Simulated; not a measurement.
Al2O3: several calculations on one system

Part 1: Relaxation

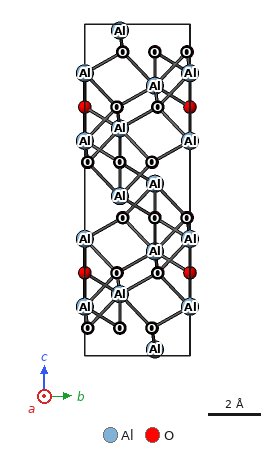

Starting structure of crystalline Al₂O₃ (set up in R-3c). A ball-and-stick model of the conventional cell (3 times the calculation's cell), seen along the a axis. Lengths and directions refer to the drawn axes.

The calculation used an electronic-structure code, DFT PBE, scalar-relativistic, plane waves, PAW.

Input
```yaml
crystal:
  lattice:
    - [2.3785015489, 1.3732285095, 4.32923]
    - [-2.3785015489, 1.3732285095, 4.32923]
    - [0.0, -2.7464570191, 4.32923]
  atoms:
    - { symbol: Al, position: [0.85218, 0.85218, 0.85218] }
    - { symbol: Al, position: [0.64782, 0.64782, 0.64782] }
    - { symbol: Al, position: [0.14782, 0.14782, 0.14782] }
    - { symbol: Al, position: [0.35218, 0.35218, 0.35218] }
    - { symbol: O, position: [0.05625, 0.44375, 0.75] }
    - { symbol: O, position: [0.75, 0.05625, 0.44375] }
    - { symbol: O, position: [0.44375, 0.75, 0.05625] }
    - { symbol: O, position: [0.94375, 0.55625, 0.25] }
    - { symbol: O, position: [0.25, 0.94375, 0.55625] }
    - { symbol: O, position: [0.55625, 0.25, 0.94375] }
basis:
  ecutwfc: 420
kpoints:
  mp_grid: { grid: [6, 6, 6] }
hamiltonian:
  xc: pbe
scf:
  occupations: { method: gaussian, width: 0.02 }
output:
  forces: true
  stress: true
  eigenvalues: true
relax:
  adjacent_minimum: "off"
  f_tol: 0.005
  max_steps: 80
  cell: { stress_tol: 0.05 }
```

Run as
```bash
dft run input.yaml --threads 2 --pin off --max-ram 5120MiB --backend cpu --events-out ev --progress --plain --runs-dir out
```

**Where does the relaxation end?**

No atom moves by more than 0.005 Å relative to the cell. The volume changes by +3.3 %, with a = b 4.757 → 4.809 Å (+1.1 %), c 12.988 → 13.123 Å (+1.0 %). Some distances before and after: Al1–O5 1.971 → 1.991 Å, Al1–O10 1.854 → 1.874 Å. The space group stays R-3c (No. 167). After 5 accepted moves (7 points after the start) the energy has fallen by 6.6 meV per atom. Largest force component: 0.027 eV/Å at the start, 0.00012 eV/Å at the end. The pressure goes from 7.91 to 0.02 GPa. At 2 points the geometry stayed and the basis and grid were re-selected for the new cell (energy shift of 1.7 meV per atom at most each time). Cost: 11 s on 2 threads of Intel(R) Xeon(R) 6975P-C (Granite Rapids), on a shared host, peak memory 0.46 GiB.

The end point in the same view:

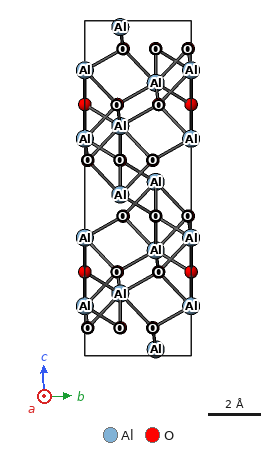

Part 2: Scan

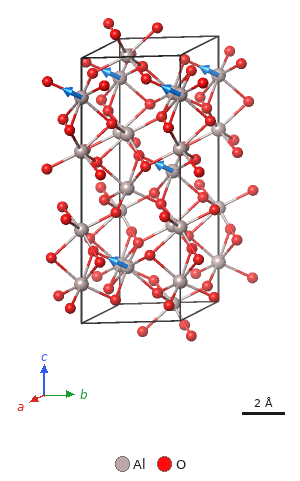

A scan of a crystal of Al$_{2}$O$_{3}$ (R-3c): Al1 (one in each cell of 10 atoms) is moved towards the nearest copy of atom 8 (O) at 1.874 Å, all else fixed. The picture shows the reference cell. The blue arrows give the direction of positive displacement. The picture is a ball-and-stick view of the conventional cell (3 times the calculation's cell), seen slightly off an axis. Lengths and directions refer to the drawn axes.

Method: DFT PBE, scalar-relativistic, plane waves, PAW. (plane-wave cutoff 420 eV; k-point mesh 6 × 6 × 6; occupations gaussian; smearing width 0.05 eV; no spin polarisation). Energies (free energies at the smearing named) are counted from the relaxed crystal.

```xyz
10
Lattice="2.4044 1.3882 4.3745 -2.4044 1.3882 4.3745 0.0000 -2.7763 4.3745" Properties=species:S:1:pos:R:3 pbc="T T T"
Al    0.0000    0.0000   11.1831
Al    0.0000    0.0000    8.5021
Al    0.0000    0.0000    1.9403
Al    0.0000    0.0000    4.6214
O    -0.9320   -1.3882    5.4681
O     1.6682   -0.1131    5.4681
O    -0.7362    1.5012    5.4681
O     0.9320    1.3882    7.6553
O    -1.6682    0.1131    7.6553
O     0.7362   -1.5012    7.6553
```

Q: What energies does the calculation give (the displacement: −0.1000, −0.0667, −0.0333, 0.0000, 0.0167, 0.0333, 0.0500, 0.0667, 0.0833, 0.1000 Å)?

A:
```
displacement (Å)  energy change (meV/cell)
         −0.1000                      85.4
         −0.0667                      38.4
         −0.0333                       9.7
          0.0000                       0.0
          0.0167                       2.5
          0.0333                      10.1
          0.0500                      23.1
          0.0667                      41.7
          0.0833                      66.0
          0.1000                      96.6
```

The lowest computed point lies at the displacement 0.00 Å (0.0 meV/cell). The end points stand at 85.4 meV/cell (−0.10 Å) and 96.6 meV/cell (0.10 Å). A fit over the points gives a curvature at zero of about 18 eV/Å². The well is nearly symmetric. At the highest point the shortest interatomic distance is 1.77 Å, against 1.87 Å in the reference. The distortion takes the space group from R-3c to P1.

The computed profile:

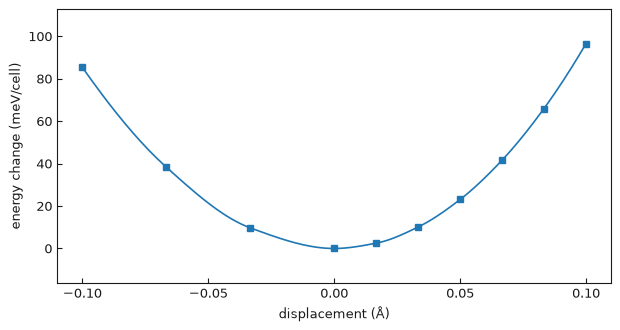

Part 3: Scan

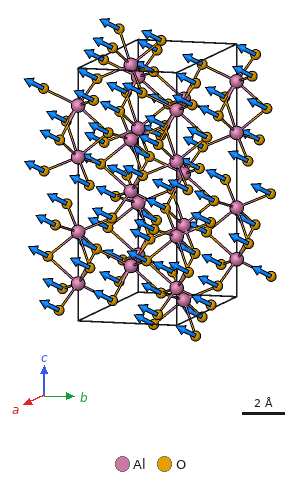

Energy scan for a crystal of Al₂O₃ (R-3c), in which the whole O sublattice is shifted rigidly, towards the nearest copy of atom 3 (Al) at 1.874 Å, all else fixed. The picture shows the reference cell. The blue arrows give the direction of positive displacement. The picture is a ball-and-stick view of the conventional cell (3 times the calculation's cell), repeated 1 × 1 × 1 with one cell outlined, seen from a free direction. Lengths and directions refer to the drawn axes.

These are results of DFT PBE, scalar-relativistic, plane waves, PAW, not measurements. Set-up: plane-wave cutoff 420 eV; k-point mesh 6 × 6 × 6; occupations gaussian; smearing width 0.05 eV; no spin polarisation. Energies (free energies at the smearing named) are counted from the relaxed crystal.

```
CELL_PARAMETERS angstrom
2.40435 1.38815 4.37448
-2.40435 1.38815 4.37448
0.00000 -2.77631 4.37448
ATOMIC_POSITIONS crystal
Al 0.85215 0.85215 0.85215
Al 0.64785 0.64785 0.64785
Al 0.14785 0.14785 0.14785
Al 0.35215 0.35215 0.35215
O 0.05618 0.44382 0.75000
O 0.75000 0.05618 0.44382
O 0.44382 0.75000 0.05618
O 0.94382 0.55618 0.25000
O 0.25000 0.94382 0.55618
O 0.55618 0.25000 0.94382
```

Give the energy at each point (the displacement: −0.5000, −0.3750, −0.2500, −0.1250, 0.0000, 0.0625, 0.1250, 0.1875, 0.2500, 0.3125, 0.3750, 0.4375, 0.5000 Å).

```csv
displacement (Å),ΔE (eV/cell)
−0.5000,7.87
−0.3750,3.74
−0.2500,1.48
−0.1250,0.34
0.0000,0.00
0.0625,0.08
0.1250,0.34
0.1875,0.80
0.2500,1.48
0.3125,2.43
0.3750,3.74
0.4375,5.51
0.5000,7.87
```

Points that are alike by symmetry were computed once.

The lowest computed point lies at the displacement 0.00 Å (0.00 eV/cell). A fit over the points gives a curvature at zero of about 44 eV/Å² per cell. The well is symmetric. At the highest point the shortest interatomic distance is 1.37 Å, against 1.87 Å in the reference. The distortion takes the space group from R-3c to P1.

As a plot (hollow markers are points alike by symmetry):

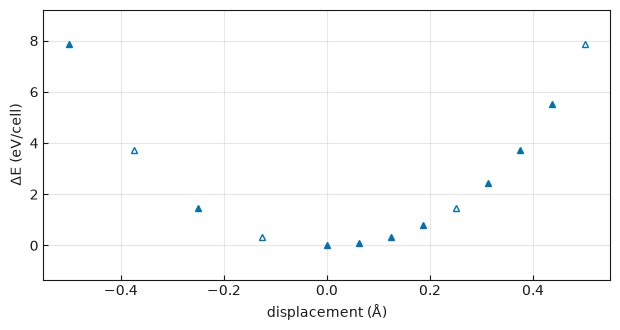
